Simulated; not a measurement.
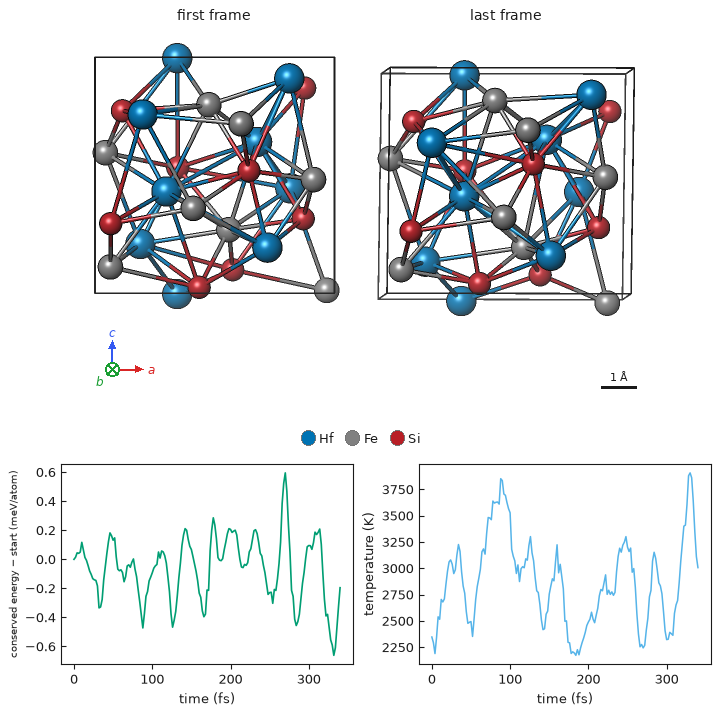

A Born-Oppenheimer molecular dynamics run of a 24-atom cell of HfFeSi, 340 fs long. It starts from the last geometry of an earlier run, with fresh velocities. A ball-and-stick model of the reduced simulation cell, seen along the b axis. Bonds to atoms that aren't drawn are left out. Lengths and directions refer to the drawn axes.

Theory: DFT PBE, scalar-relativistic, plane waves, PAW. Run with plane-wave cutoff 420 eV; k-point mesh 2 × 2 × 2; Fermi-Dirac smearing 0.3 eV; low-accuracy preset; volume 1.05 times that of the reference cell; Langevin thermostat and barostat (NPT); set temperature 2450 K; time step 2 fs; friction 0.005 per fs; target pressure 20 GPa.

> Check the integration.

The conserved quantity stays between −0.66 and 0.6 meV per atom of its start. A straight-line fit has a slope that amounts to −0.045 meV per atom over 340 fs (under 0.1 % of the mean kinetic energy), and the ripple about it is 0.4 % of the kinetic energy's fluctuation. With a drift under 2 % and a ripple under 7 %, the integration is accurate. Over the second half the temperature averages 2764 K (spread ±424 K). The potential energy in the second half lies on average 83.2 meV per atom below the first frame. The mean pressure there is 18.1 GPa. The volume ends −6.9 % from the start.

Limits of the set-up: the k-point mesh may be coarse for a cell with partly filled bands; the program's low-accuracy preset was used.

The PBE dynamics run behind this (24 atoms in its input) took 32 min (wall time) on 4 threads of AMD EPYC 7R43 (Zen 3), with a peak memory of 2.5 GiB. Command: `dft run input.yaml --threads 4 --pin off --max-ram 10240MiB --backend cpu --events-out ev --progress --plain --runs-dir out`. The host was shared with other jobs. The program was a development build.
